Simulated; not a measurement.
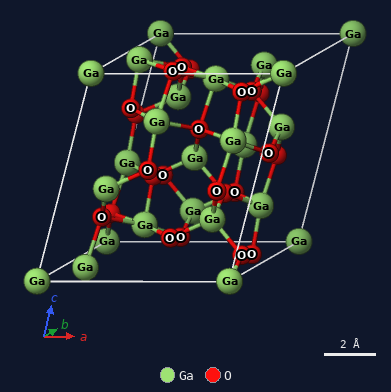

A defect cell of composition Ga₁₆O₂₃, before the relaxation. Style: ball-and-stick. Shown: the cell of the calculation (origin shifted), from a free direction.

These are results of an electronic-structure code, DFT PBE, scalar-relativistic, plane waves, PAW, not measurements.

Set-up: plane-wave cutoff 420 eV; k-point mesh 2 × 2 × 2; occupations gaussian; smearing width 0.02 eV; mesh shifted by (0.5, 0.5, 0.5); collinear spin; atoms relaxed in a fixed cell; force threshold 0.03 eV/Å; at most 40 steps.

```xyz
39
Lattice="-4.8291 -1.5416 -5.7152 -6.2271 4.6249 -0.0062 1.3980 6.1665 -5.7089" Properties=species:S:1:pos:R:3 pbc="T T T"
Ga   -6.3830    6.1115   -7.5139
Ga   -6.3639    3.0833   -7.5107
Ga   -1.5348    1.5416   -1.7956
Ga   -6.3639    9.2498   -7.5107
Ga   -3.2943    0.0000   -3.9196
Ga   -8.1234    7.7082   -9.6347
Ga   -3.2943    6.1665   -3.9196
Ga   -3.2943    3.0833   -3.9196
Ga   -6.2360    4.6249   -4.5444
Ga   -6.2360    1.5416   -4.5444
Ga   -4.8380    4.6249  -10.2533
Ga   -6.2360    7.7082   -4.5444
Ga   -3.4222    1.5416   -6.8859
Ga   -4.8201    4.6249   -1.1770
Ga   -3.4709    7.6821   -6.8553
Ga   -3.4289    4.6331   -6.8549
O    -4.4207    3.0833   -7.1805
O    -5.8187    6.1665   -1.4716
O    -5.8187    3.0833   -1.4716
O    -3.8395    6.1665   -9.9587
O    -3.8395    3.0833   -9.9587
O    -5.2374    6.1665   -4.2498
O    -5.2374    3.0833   -4.2498
O    -7.6014    4.6249   -3.2301
O    -6.2034    7.7082   -8.9391
O    -6.2034    4.6249   -8.9391
O    -1.3743    3.0833   -3.2239
O    -8.2839    6.1665   -8.2064
O    -3.4548    4.6249   -2.4912
O    -3.4548    1.5416   -2.4912
O    -2.0568    4.6249   -8.2002
O    -2.9454    7.7082   -5.0897
O    -2.9454    4.6249   -5.0897
O    -2.9454    1.5416   -5.0897
O    -9.1725    3.0833   -5.0959
O    -0.4857    6.1665   -6.3344
O    -6.7128    7.7082   -6.3406
O    -6.7128    4.6249   -6.3406
O    -6.7128    1.5416   -6.3406
```

### What does the optimiser find from here?

The atom that moves furthest is Ga16 (0.25 Å along [−1 2 2]). By element the largest moves are Ga 0.25 Å, O 0.13 Å. The cell doesn't change. Among the contacts that change: Ga15–Ga16 3.049 → 2.582 Å, Ga1–O28 2.024 → 1.931 Å, Ga1–O37 2.009 → 1.918 Å, Ga1–O25 2.148 → 2.061 Å. Bond angles that change, for instance: O17–Ga16–O33 107.7° → 98.9°, O28–Ga1–O37 91.4° → 99.7°, Ga5–O31–Ga16 121.7° → 113.6°. The energy falls by 0.636 eV per cell of the calculation in 6 accepted moves (7 points after the start). The largest force component goes from 1.8 to 0.018 eV/Å. 1 step only repeated the SCF at the same geometry. The program noted that the starting moments weren't kept. The run took 3.2 min on 8 threads of Arm Neoverse V1, with other jobs on the host, peak memory 3.5 GiB.

Step by step:

```
step  E − E(0), meV/atom  largest force component, eV/Å                         note
   0                0.00                         1.7662                             
   1              -11.63                         0.6470                             
   2              -13.17                         0.5762                             
   3              -15.86                         0.2434                             
   4              -16.20                         0.1357                             
   5              -16.23                         0.1009                             
   6              -16.31                         0.0184                             
   7              -16.31                         0.0184  same geometry, SCF repeated
```

After the run, drawn alike:

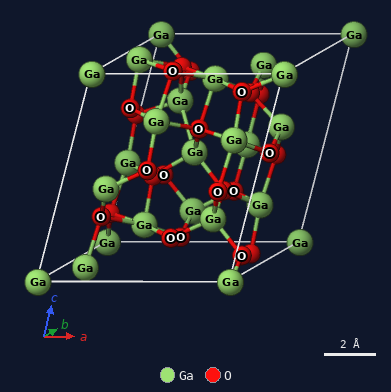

Limits of the set-up: the periodic images lie only 7.6 Å apart, so the values are limited by the cell's size.
